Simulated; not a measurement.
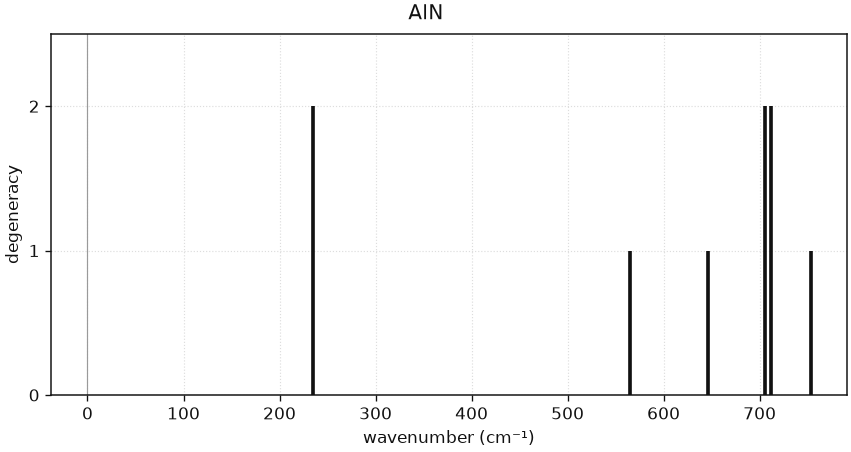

The figure shows the zone-centre optical phonon frequencies (the three acoustic modes are left out) for AlN, space group P6_3mc (No. 186).

The given structure:
```yaml
crystal:
  lattice:
    - [3.06649, 0.00000, 0.00000]
    - [-1.53324, 2.65565, 0.00000]
    - [0.00000, 0.00000, 4.88820]
  atoms:
    - { symbol: Al, position: [0.33333, 0.66667, 0.00092] }
    - { symbol: Al, position: [0.66667, 0.33333, 0.50092] }
    - { symbol: N, position: [0.33333, 0.66667, 0.38408] }
    - { symbol: N, position: [0.66667, 0.33333, 0.88408] }
```

How it was computed, with an electronic-structure code: harmonic phonon frequencies at the zone centre with atoms at rest in the given cell, without the long-range term of polar modes, the three translations left out, imaginary frequencies are negative; plane waves with PAW datasets, Γ-centred k mesh. Level: PBEsol, no spin polarisation.

```
      setting            value
  wave cutoff           420 eV
       k mesh          12×12×6
  occupations            fixed
     pressure           11 GPa
phonon method  linear response
```

This calculation gives: highest mode 753.0 cm⁻¹ and lowest optical mode 234.5 cm⁻¹.

Now the cell is compressed by 4.1 % in volume, to 9.54 Å³/atom, with shape and atoms relaxed (pressure 22 GPa against 11). How do these quantities change?

The highest mode rises from 753.0 to 789.7 cm⁻¹ (+4.9 %) and the lowest optical mode hardly changes (234.5 and 234.3 cm⁻¹). The shift of the highest mode amounts to a Grüneisen parameter of 1.12.

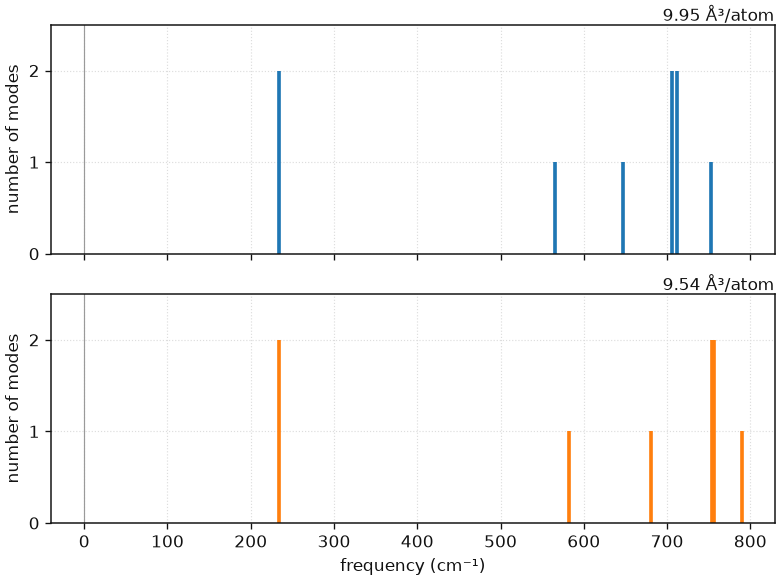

The two results together.

Of two timed runs behind this (PBEsol phonon), the shorter took 63 s of wall time and the longer 66 s, on one thread of Intel Xeon 6975P-C (Granite Rapids). Launch command: `dft run input.yaml --threads 1 --pin off --max-ram 3072MiB --backend cpu --events-out ev --progress --plain --runs-dir out`. The hosts were shared with other jobs. The program was a development build.
